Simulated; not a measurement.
LiSi₁₄Ge₂ (cell charge +1, with a compensating background) (cell with a defect)

Input

```
crystal:
  lattice:
    - [-5.5007066959, 5.5007066959, 0.0]
    - [0.0, 5.5007066959, -5.5007066959]
    - [-5.5007066959, 0.0, -5.5007066959]
  atoms:
    - { symbol: Si, position: [0.6264482466, 0.6264482466, 0.1206552602] }
    - { symbol: Si, position: [0.1264482466, 0.1264482466, 0.6206552602] }
    - { symbol: Si, position: [0.5, 0.0, 0.5] }
    - { symbol: Si, position: [0.0, 0.5, 0.0] }
    - { symbol: Si, position: [0.5, 0.0, 0.0] }
    - { symbol: Si, position: [0.0, 0.5, 0.5] }
    - { symbol: Si, position: [0.5, 0.5, 0.0] }
    - { symbol: Si, position: [0.0, 0.0, 0.5] }
    - { symbol: Si, position: [0.6264482466, 0.6264482466, 0.6264482466] }
    - { symbol: Si, position: [0.1264482466, 0.1264482466, 0.1264482466] }
    - { symbol: Si, position: [0.6264482466, 0.1206552602, 0.6264482466] }
    - { symbol: Si, position: [0.1264482466, 0.6206552602, 0.1264482466] }
    - { symbol: Si, position: [0.1206552602, 0.6264482466, 0.6264482466] }
    - { symbol: Si, position: [0.6206552602, 0.1264482466, 0.1264482466] }
    - { symbol: Ge, position: [0.0, 0.0, 0.0] }
    - { symbol: Ge, position: [0.5, 0.5, 0.5] }
    - { symbol: Li, position: [0.3748844289, 0.875890523, 0.3694765054] }
total_charge: 1
basis:
  ecutwfc: 420
  xc_grid: 2
kpoints:
  mp_grid: { grid: [3, 3, 3], shift: [0.0, 0.0, 0.0] }
hamiltonian:
  xc: pbe
scf:
  occupations: { method: gaussian, width: 0.02 }
output:
  forces: true
  stress: false
  eigenvalues: true
  write_density: true
  write_potential: true
  elf: true
  volumetric_format: npy
relax:
  adjacent_minimum: "off"
  f_tol: 0.02
  max_steps: 60
```

Command:

```sh
dft run input.yaml --threads 4 --pin off --max-ram 10240MiB --backend cpu --events-out ev --progress --plain --runs-dir out
```

The fields are those of the run's last geometry, not of the input's.

These are results of an electronic-structure code, DFT PBE, scalar-relativistic, plane waves, PAW, not measurements.

The density is the valence pseudo-density of a PAW calculation; it isn't the true density close to the nuclei.

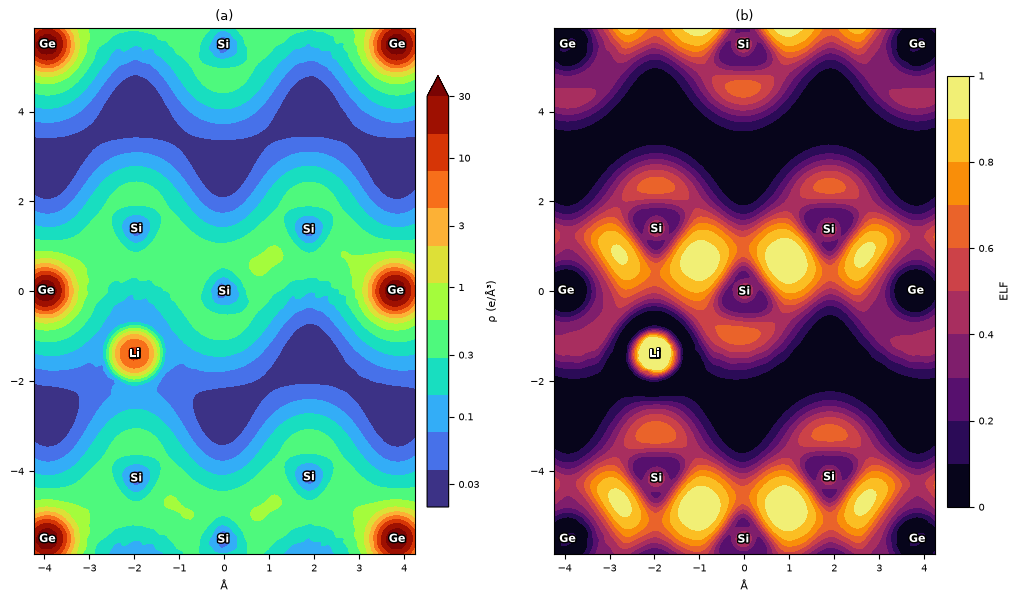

Figure 1. (a) valence pseudo-density; (b) electron localisation function on the (101̄) plane of the calculation cell.

Q: Describe what can be read from this map.

A: Atoms in the plane: Si, Ge and Li. Si–Si (2.33 Å): ρ is about 0.59 e/Å³ halfway; the ELF peaks at about 0.95 between the atoms. Si–Ge (2.36 Å): ρ at the midpoint is about 0.57 e/Å³; the ELF peaks at about 0.95 between the atoms. Li–Ge (2.42 Å): ρ is about 0.24 e/Å³ halfway; the ELF is about 0.45 at the midpoint. Li–Si (2.43 Å): ρ is about 0.21 e/Å³ halfway; the ELF peaks at about 0.55 in the valence shell of Si, 1.0 Å from its nucleus, and is about 0.50 at the midpoint. Si–Si (2.40 Å): ρ at the midpoint is about 0.53 e/Å³; the ELF peaks at about 0.95 between the atoms. Between the atoms the lowest density in this plane is 0.02 e/Å³. The features right at Li lie inside the PAW spheres, where the map follows smoothed inner orbitals and isn't to be read closely.

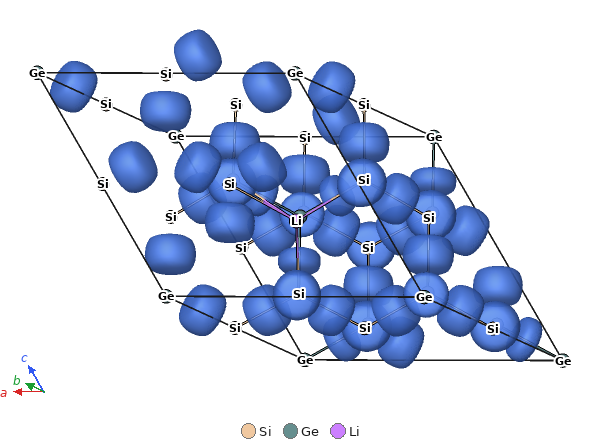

Figure 2. Isosurface of the electron localisation function at 0.75 (blue), seen at an oblique angle. Core shells and regions of very low density are left out. Sticks mark near contacts.

Q: Identify the bonds, lone pairs and shells in this picture.

A: At this value the surface marks out eight regions between bonded Ge–Si atoms (shared pairs) and 24 regions between bonded Si–Si atoms (shared pairs), counted in one cell of 17 atoms. Any copies at cell faces, edges or corners count once.

Q: Does the calculation give a band gap?

A: It is gapped, with a Kohn–Sham gap of 0.37 eV at the computed k-points, an upper bound to the gap of this method.

The PBE relaxation behind this (17 atoms in its input) took 29 s of wall time on 4 threads of Intel Xeon Platinum 8259CL (Skylake/Cascade Lake), with a peak memory of 0.94 GiB. The host was shared with other jobs. The program was a development build.
